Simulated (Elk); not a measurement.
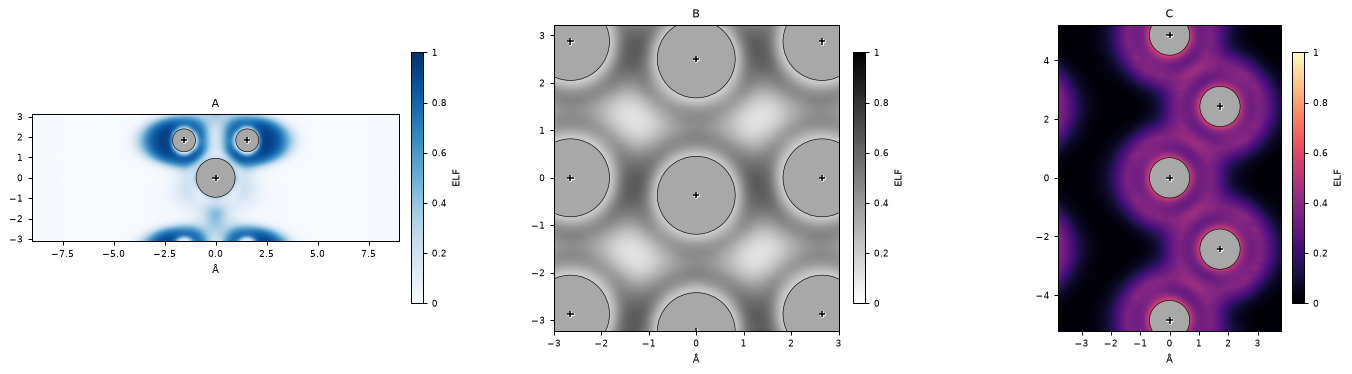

The electron localisation function of 3 systems, each on a plane through atoms (crosses mark nuclei in the plane; grey discs cover the cores).

These are results of Kohn-Sham DFT of a periodic cell, PBEsol, APW+lo converged in Elk, not measurements.

System 1: Pb, the (101) plane of the conventional cell. Space group Fd-3m; a structure from a database of computed crystals, not necessarily the ambient phase.

```yaml
crystal:
  lattice:
    - [6.87800, 0.00000, 0.00000]
    - [0.00000, 6.87800, 0.00000]
    - [0.00000, 0.00000, 6.87800]
  atoms:
    - { symbol: Pb, position: [0.75000, 0.25000, 0.25000] }
    - { symbol: Pb, position: [0.25000, 0.75000, 0.25000] }
    - { symbol: Pb, position: [0.25000, 0.25000, 0.75000] }
    - { symbol: Pb, position: [0.75000, 0.75000, 0.75000] }
    - { symbol: Pb, position: [0.50000, 0.00000, 0.00000] }
    - { symbol: Pb, position: [0.00000, 0.50000, 0.00000] }
    - { symbol: Pb, position: [0.00000, 0.00000, 0.50000] }
    - { symbol: Pb, position: [0.50000, 0.50000, 0.50000] }
```

System 2: Ge, the (100) plane of the conventional cell. Space group Imma; a structure from a database of computed crystals, not necessarily the ambient phase.

```
Ge
1.0
     4.99180    0.00000    0.00000
     0.00000    5.30173    0.00000
     0.00000    0.00000    2.87389
Ge
4
Direct
  0.00000 0.75000 0.06406
  0.50000 0.25000 0.56406
  0.00000 0.25000 0.93594
  0.50000 0.75000 0.43594
```

System 3: MoS2, the (110) plane of the conventional cell. Space group P-6m2; a structure from a database of computed crystals, not necessarily the ambient phase.

```xyz
3
Lattice="3.1841 0.0000 0.0000 -1.5921 2.7575 0.0000 0.0000 0.0000 17.3346" Properties=species:S:1:pos:R:3 pbc="T T T"
Mo    0.0000    0.0000    0.0000
S     0.0000    1.8384   15.7833
S     0.0000    1.8384    1.5513
```

Match each panel to its system.

Panel A is system 3, MoS2: the plane holds Mo and S. Mo–S (2.41 Å): the ELF peaks at about 0.80 in the valence shell of S, 0.9 Å from its nucleus, and is about 0.45 at the midpoint. Panel B is system 2, Ge: the plane holds Ge. Ge–Ge (2.68 Å): the ELF peaks at about 0.65 between the atoms. Panel C is system 1, Pb: the plane holds Pb. Pb–Pb (2.98 Å): the ELF is about 0.45 at the midpoint.

Cost: 3 timed runs behind this (PBEsol single point; inputs of 2 to 3 atoms) took 2.6 to 42 min of wall time each, on 2 to 8 threads of various AMD EPYC and Arm Neoverse processors. Launch command of the longest: `OMP_NUM_THREADS=8 elk`. The hosts were shared with other jobs, which can slow a run.
